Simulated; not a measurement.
Single-point calculation of Ta2N

- system: Ta2N (P-3m1, 3 atoms in the cell)
- method: DFT PBE, scalar-relativistic, plane waves, PAW, spin-polarised

The structure derives from a Materials Project entry. It belongs to a series of runs on one base structure; here: structure listed in a database for this formula (P-3m1, No. 164). Figures and captions count atoms from 1; the log counts them from 0 in places.

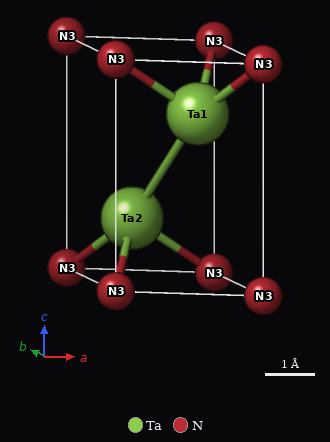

**Figure 1.** The structure as given in the input (ball-and-stick view of the cell of the calculation, seen slightly off an axis; atoms are numbered from 1 in the order of the input).

## Results in brief

| quantity | value |
| --- | --- |
| outcome | converged |
| space group (tolerance 0.01 Å) | P-3m1 (164) |
| electrons treated | 31 |
| free energy | −20250.9067 eV |
| Fermi energy | 19.679 eV |
| gap on the k-point mesh | none (metallic) |
| net moment of the cell | 0.00 μB |
| integrated absolute moment | 0.00 μB |
| pressure | −1.19 GPa |
| largest force (length of the vector) | 0.278 eV/Å |
| hardware | 1 thread of Intel Xeon (Granite Rapids), 32 GiB of memory available, shared host |
| wall time | 2.4 s |
| peak memory | 0.36 GiB |

## Remarks

The program warns: starting moments were lost or changed. Spin–orbit coupling is left out, which matters for Ta.

## The input
```yaml
crystal:
  lattice:
    - [3.112861506, 0.0, 0.0]
    - [-1.556430753, 2.6958171426, 0.0]
    - [0.0, 0.0, 4.869841]
  atoms:
    - { symbol: Ta, position: [0.66666667, 0.33333333, 0.745289], spin: 1.0 }
    - { symbol: Ta, position: [0.33333333, 0.66666667, 0.254711], spin: 1.0 }
    - { symbol: "N", position: [0.0, 0.0, 0.0] }
basis:
  ecutwfc: 420
kpoints:
  mp_grid: { grid: [6, 6, 4] }
hamiltonian:
  xc: pbe
scf:
  occupations: { method: gaussian, width: 0.1 }
  lower_state_search: "off"
output:
  forces: true
  stress: true
  eigenvalues: true
  populations: true
magnetization:
  spin_polarized: true
```

Command:
```bash
dft run input.yaml --threads 1 --pin off --max-ram 2560MiB --backend cpu --events-out ev --progress --plain --runs-dir out
```

## What the program printed
```
Engine: dft, x86_64-unknown-linux-gnu
Pseudopotentials: kind: paw
Pseudopotential: Ta, paw, valence charge 13, recommended cutoff 420 eV (normal), Ta.paw
Pseudopotential: N, paw, valence charge 5, recommended cutoff 420 eV (normal), N.paw
Functional definition: PBE
  parameter kappa = 0.804
  parameter beta = 0.06672455060314922
  exchange = pbe_x(kappa = kappa, mu = beta*pi^2/3)
  correlation = pbe_c(beta = beta)
Crystal: 3 atoms, lattice volume = 40.866 Å³
Basis set: ecut = 420 eV, 797 PW (Γ), exchange–correlation on 48×48×72 points (8 copies of the dense FFT grid, shifted against one another)
Bands: 21, of which v1, the nominal top of the filled ones, is band 16 counted from 1 (15 counted from 0)
Symmetry: 12 space group operations
Space group: P-3m1 (ITA 164), of the structure as read, at distance tolerance 3.4e-5 Å
Magnetic group: BNS 164.85 (UNI 1315), of the structure as read, at distance tolerance 3.4e-5 Å
k-points: 24 of 144
Non-local potential: Ta, projectors of the file, l = 0: 3, l = 1: 2, l = 2: 2, l = 3: 1
Non-local potential: N, projectors of the file, l = 0: 2, l = 1: 2, l = 2: 1
PAW form: soft (Blöchl's): semilocal exchange-correlation on the pseudo side does not see the compensation charge
PAW one-centre angular grid: Ta, 590 points (default); XC on 64 Gauss nodes
PAW one-centre angular grid: N, 110 points (default); XC on 64 Gauss nodes
Initial density: superposition of atomic densities (chi_scale 0.1, normalization cell, long waves kept (reshape's long-wave potential 0.06 eV rms))
Starting moments: Σ|m| = 2 μB on 2 of 3 sites
Initial wavefunctions: pseudopotential atomic-orbital guess
Functional: x = pbe(κ = 0.804, μ = 0.2195149727645171), c = pbe(β = 0.06672455060314922)
SCF iter   1: F=—  HF=-20251.457483 eV  |F-HF|=—  |Δ(HF+E_count)|=         —  Δρ=5.15e-2 (↑5.15e-2 ↓4.58e-2)  dr2=3.40e0  dr2_m=5.99e-1  M=0.294 μB ∫|m|=0.352 μB  β_m=0.30  ethr=3.10e-3  ⟨swp⟩=5.3  Hψ=4318  notcnv=0
preconditioner: auto → Kerker (q_TF=auto, 2.605 Å⁻¹)  [metal: Δε(μ)=0.024 eV  Ē_g=8.578 eV  σ=0.100 eV  W_gap=0.13  n_scr=10 (ndim 8)  ℏωp=22.5 eV  f_vac=0.000  D(μ)=1.80/eV (n_scr^D=22)]
spin=Collinear: Kerker preconditioning applied to the charge; magnetization (m = ρ↑ − ρ↓) channel mixes plain (no charge-response kernel on spin).
SCF iter   2: F=—  HF=-20251.280701 eV  |F-HF|=—  |Δ(HF+E_count)|=   1.77e-1  Δρ=3.81e-2 (↑3.81e-2 ↓3.36e-2)  dr2=2.08e0  dr2_m=3.17e-1  M=0.213 μB ∫|m|=0.267 μB  β_m=0.30  ethr=3.10e-3  ⟨swp⟩=1.9  Hψ=1503  notcnv=0  defer=26
SCF iter   3: F=—  HF=-20250.872346 eV  |F-HF|=—  |Δ(HF+E_count)|=   4.08e-1  Δρ=2.27e-2 (↑2.27e-2 ↓2.24e-2)  dr2=1.11e-1  dr2_m=1.68e-1  M=0.148 μB ∫|m|=0.191 μB  β_m=0.30  ethr=3.10e-3  ⟨swp⟩=3.1  Hψ=1813  notcnv=0  defer=26
SCF iter   4: F=—  HF=-20250.869173 eV  |F-HF|=—  |Δ(HF+E_count)|=   3.17e-3  Δρ=1.63e-2 (↑1.52e-2 ↓1.63e-2)  dr2=8.84e-3  dr2_m=9.01e-2  M=0.101 μB ∫|m|=0.140 μB  β_m=0.30  ethr=3.57e-4  ⟨swp⟩=2.1  Hψ=1908  notcnv=0  defer=46
SCF iter   5: F=—  HF=-20250.885397 eV  |F-HF|=—  |Δ(HF+E_count)|=   1.62e-2  Δρ=1.18e-2 (↑1.11e-2 ↓1.18e-2)  dr2=4.25e-3  dr2_m=4.76e-2  M=0.077 μB ∫|m|=0.110 μB  β_m=0.30  ethr=2.85e-5  ⟨swp⟩=1.4  Hψ=1058  notcnv=0  defer=46
SCF iter   6: F=—  HF=-20250.894731 eV  |F-HF|=—  |Δ(HF+E_count)|=   9.33e-3  Δρ=8.36e-3 (↑8.36e-3 ↓8.02e-3)  dr2=2.05e-4  dr2_m=2.51e-2  M=0.062 μB ∫|m|=0.088 μB  β_m=0.30  ethr=1.37e-5  ⟨swp⟩=2.0  Hψ=1672  notcnv=0  defer=46
SCF iter   7: F=—  HF=-20250.899944 eV  |F-HF|=—  |Δ(HF+E_count)|=   5.21e-3  Δρ=6.05e-3 (↑6.05e-3 ↓5.87e-3)  dr2=7.56e-5  dr2_m=1.33e-2  M=0.049 μB ∫|m|=0.070 μB  β_m=0.30  ethr=6.61e-7  ⟨swp⟩=2.3  Hψ=1538  notcnv=0  defer=46
Mixer restart at iter 7: flushing history
spin-set hold released at iteration 7 (site moments contracting): the magnetisation degrees of freedom join the quasi-Newton model from the next iteration; the mixer history was flushed
SCF iter   8: F=—  HF=-20250.902845 eV  |F-HF|=—  |Δ(HF+E_count)|=   2.90e-3  Δρ=4.41e-3 (↑4.41e-3 ↓4.31e-3)  dr2=4.42e-5  dr2_m=7.12e-3  M=0.039 μB ∫|m|=0.056 μB  β_m=0.65  ethr=2.44e-7  ⟨swp⟩=2.0  Hψ=1342  notcnv=0  defer=46
SCF iter   9: F=—  HF=-20250.906619 eV  |F-HF|=—  |Δ(HF+E_count)|=   3.77e-3  Δρ=3.47e-4 (↑3.47e-4 ↓3.17e-4)  dr2=2.86e-6  dr2_m=4.07e-5  M=0.005 μB ∫|m|=0.009 μB  β_m=0.82  ethr=1.42e-7  ⟨swp⟩=3.0  Hψ=1891  notcnv=0  defer=46
SCF iter  10: F=—  HF=-20250.906674 eV  |F-HF|=—  |Δ(HF+E_count)|=   5.51e-5  Δρ=1.34e-4 (↑1.06e-4 ↓1.34e-4)  dr2=7.92e-7  dr2_m=5.32e-6  M=0.001 μB ∫|m|=0.003 μB  β_m=0.91  ethr=9.24e-9  ⟨swp⟩=2.5  Hψ=1801  notcnv=0  defer=46
SCF iter  11: F=—  HF=-20250.906682 eV  |F-HF|=—  |Δ(HF+E_count)|=   7.56e-6  Δρ=3.99e-5 (↑3.99e-5 ↓1.66e-5)  dr2=1.24e-6  dr2_m=6.40e-8  M=-0.000 μB ∫|m|=0.000 μB  β_m=0.79  ethr=2.55e-9  ⟨swp⟩=2.5  Hψ=1821  notcnv=0  defer=46
iter 12 did not close the SCF: its close was put off for a magnetic moment that had not settled (scf_convergence_deferred on its scf_iter line)
SCF iter  12: F=-20250.906682 eV  HF=-20250.906682 eV  |F-HF|=5.83e-9  |Δ(HF+E_count)|=   2.33e-7  Δρ=9.40e-6 (↑6.10e-6 ↓9.40e-6)  dr2=1.48e-8  dr2_m=2.05e-8  M=-0.000 μB ∫|m|=0.000 μB  β_m=0.89  ethr=3.23e-10  ⟨swp⟩=7.7  Hψ=4166  notcnv=0
iter 13 did not close the SCF: its close was put off for a magnetic moment that had not settled (scf_convergence_deferred on its scf_iter line)
SCF iter  13: F=-20250.906682 eV  HF=-20250.906682 eV  |F-HF|=9.09e-11  |Δ(HF+E_count)|=   2.00e-8  Δρ=9.54e-7 (↑8.11e-7 ↓9.54e-7)  dr2=3.41e-10  dr2_m=2.56e-10  M=-0.000 μB ∫|m|=0.000 μB  β_m=0.95  ethr=4.76e-11  ⟨swp⟩=1.7  Hψ=2943  notcnv=0
SCF iter  14: F=-20250.906682 eV  HF=-20250.906682 eV  |F-HF|=1.46e-11  |Δ(HF+E_count)|=  3.31e-10  Δρ=1.18e-7 (↑1.18e-7 ↓1.11e-7)  dr2=3.24e-11  dr2_m=1.55e-12  M=-0.000 μB ∫|m|=0.000 μB  ethr=1.10e-12  ⟨swp⟩=1.0  Hψ=2653  notcnv=0
WARN: the starting moments were not kept: the SCF closed with an absolute magnetisation of 1.7e-6 μB, where they sum to 2 μB in size (2 sites). That is at most 0.1 of that sum. Measured as dr2_m measures the in/out step, that magnetisation stands 2.9e-13 eV from none, at or under the dr2_threshold of 1.0e-7 eV: it is no larger than a step whose dr2_m would equal this threshold. The system may hold no moment; this SCF shows only that its start led to no more than that. To try another start: raise the starting moments (crystal.atoms[].spin, magnetization.per_species, magnetization.initial_magnetization, or on a non-collinear deck that types none of these the spinor_matrix: blocks that start its atoms; where the total moment is fixed, keep their sum and leave initial_magnetization as it is; typed ones take the place of any that the run laid by itself, positive ones on a crystal's lanthanoids without a Hubbard term where scf.initial_density.shell_occupations: [] is typed) or, if the notice of its spin-set hold's release reads "site moments contracting" or "site moments show no strong build", lengthen the hold (scf.mixing.spin_hold: { on: { confirm: 4 } }). Each may lead to a state that holds a moment. A second SCF, from the converged charge density, with the starting moments and any scf.initial_density.shell_occupations laid on it anew, would have followed, and was not run: the deck does not ask for one (magnetization.retry_lost_moments is false, the default). To let it run, set magnetization.retry_lost_moments: true and run the deck again, where that key's refused combinations let it; where memory then withholds it, that run's warning says so.
SCF 1 converged in 14 iterations: F = -20250.906682 eV  dr2 = 3.24e-11
  greatest PAW one-centre occupation: 0.999 electrons in one spin orbital (limit 2), on the Ta atom at site 1 (counted from 0), in its partial waves of l = 0
```

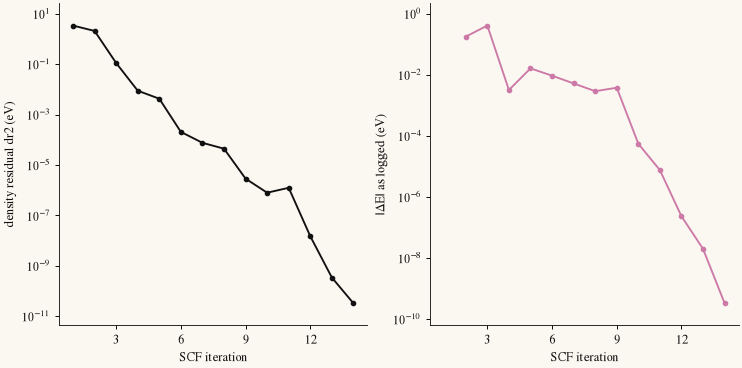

**Figure 2.** Convergence of the self-consistent field: density residual dr2 and size of the energy change against the SCF iteration. The residual falls almost steadily, with no more than small rises.

```
SCF converged after 14 iterations
Magnetization: -0.0000 μB (15.5000 up, 15.5000 down)
Absolute magnetization: 0.0000 μB (∫|ρ↑−ρ↓|, with the PAW one-centre terms)
Spin contamination: 0.0000 ħ² per cell (⟨S²⟩ above its minimum at these occupations)
Per-site moments (μB) at R_I (Å): [(-2.354523162198763e-7, 0.9007781886800433), (-2.3545231637473144e-7, 0.9007781886800433), (-1.5715609602308394e-8, 0.9007781886800433)]
Free energy (F): -20250.906682 eV
Harris-Foulkes:  -20250.906682 eV  (|F-HF|=1.46e-11)
Internal energy: -20250.900482 eV  (E = F + TS)
E sigma→0 (E₀):  -20250.903582 eV
Entropy (-TS):   -0.006199 eV (-2.066 meV/atom)
Fermi energy:    19.678742 eV
--- Per-component energies (eV) ---
  E_band       = -180.403945
  E_kinetic    = 863.920909
  E_local      = -1249.469903  (includes V_loc(G=0)·N_el)
  E_nonlocal   = 73.437719
  E_hartree    = 431.419634
  E_xc         = -497.993905
  E_vxc        = -485.856272  (∫ρ·V_xc dr)
  E_paw        = -16920.520856  (= ΣΔE_a)
  E_vpaw       = -245.276136  (= ΣTr[D̂ρ^β])
  E_aug_tail   = 0.000404  (compensation charges beyond the density's cutoff)
  E_ewald      = -2951.694484
  E_smearing   = -0.006199  (= −TS)
  E_closure    = 0.000000  (closes the sum)
  Σ components = -20250.906682   (vs F -20250.906682, Δ=0.00e0)
--- Forces (eV/Å), atoms counted from 1 ---
  atom   1  Ta    -0.00000000    -0.00000000     0.27820998
  atom   2  Ta    -0.00000000     0.00000000    -0.27820998
  atom   3  N      0.00000000     0.00000000     0.00000000
  max |Σ_I F_I| component: 7.40e-17 eV/Å
--- Stress (GPa, compression-positive) ---
       -1.398189       0.000000       0.000000
        0.000000      -1.398189      -0.000000
        0.000000      -0.000000      -0.787075
  P = ⅓ Tr σ = -1.1945 GPa (-11.945 kbar)
--- Band table (eV; the first three rows and the last of 48) ---
  k-point 0 ↑: bands = ["-49.0111", "-48.9343", "-16.0492", "-15.3294", "-15.3294", "-15.2046", "-15.2046", "-15.0908", "2.1733", "11.2058", "13.5517", "13.5517", "14.6212", "18.9454", "19.3678", "19.3678", "19.8533", "19.8773", "19.8773", "20.7491", "20.7491"]
  k-point 1 ↑: bands = ["-49.0000", "-48.9455", "-15.9183", "-15.3119", "-15.3119", "-15.2399", "-15.2223", "-15.2223", "2.2819", "10.8698", "13.4608", "13.4608", "15.3640", "18.0851", "18.8375", "18.8375", "20.5188", "20.5188", "20.7404", "21.6102", "21.6102"]
  k-point 2 ↑: bands = ["-48.9757", "-48.9700", "-15.6205", "-15.5558", "-15.2780", "-15.2780", "-15.2563", "-15.2563", "2.3939", "10.5792", "13.3765", "13.3765", "16.7380", "16.9371", "18.4846", "18.4846", "21.3512", "21.4779", "21.8840", "21.8840", "22.2215"]
  k-point 23 ↓: bands = ["-48.9329", "-48.9329", "-15.8461", "-15.8461", "-15.7246", "-15.6748", "-15.2548", "-15.2548", "3.0929", "11.9500", "11.9500", "13.2209", "17.1475", "17.6703", "17.6703", "20.2266", "20.3508", "20.3508", "23.5650", "23.5650", "25.0520"]
--- Löwdin populations: 3 sites ---
  site symbol       q [e]    m [muB]
     0     Ta     12.5602    -0.0000
     1     Ta     12.5602    -0.0000
     2      N      5.6694     0.0000
  spilling = 0.006781 (of n_electrons = 31.000000)
```

## File populations.tsv
```
# site	symbol	l	j	q_up	q_dn
# orbitals = lowdin
# n_electrons = 31.000000
# spilling = 0.006781
0	Ta	0_5S	-	0.978264	0.978264
0	Ta	0_6S	-	0.353780	0.353780
0	Ta	1_5P	-	2.993569	2.993569
0	Ta	2_5D	-	1.954494	1.954494
1	Ta	0_5S	-	0.978264	0.978264
1	Ta	0_6S	-	0.353780	0.353780
1	Ta	1_5P	-	2.993569	2.993569
1	Ta	2_5D	-	1.954494	1.954494
2	N	0_2S	-	0.751921	0.751921
2	N	1_2P	-	2.082758	2.082758
```

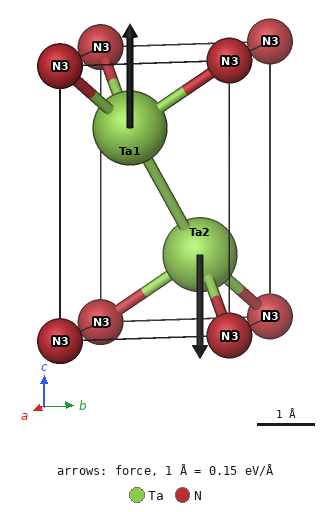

**Figure 3.** Forces on the atoms as black arrows (ball-and-stick view of the cell of the calculation, seen slightly off an axis; atoms are numbered from 1 in the order of the input). The largest act on Ta1, Ta2 (0.28 eV/Å). The geometry is not a stationary point of this energy.
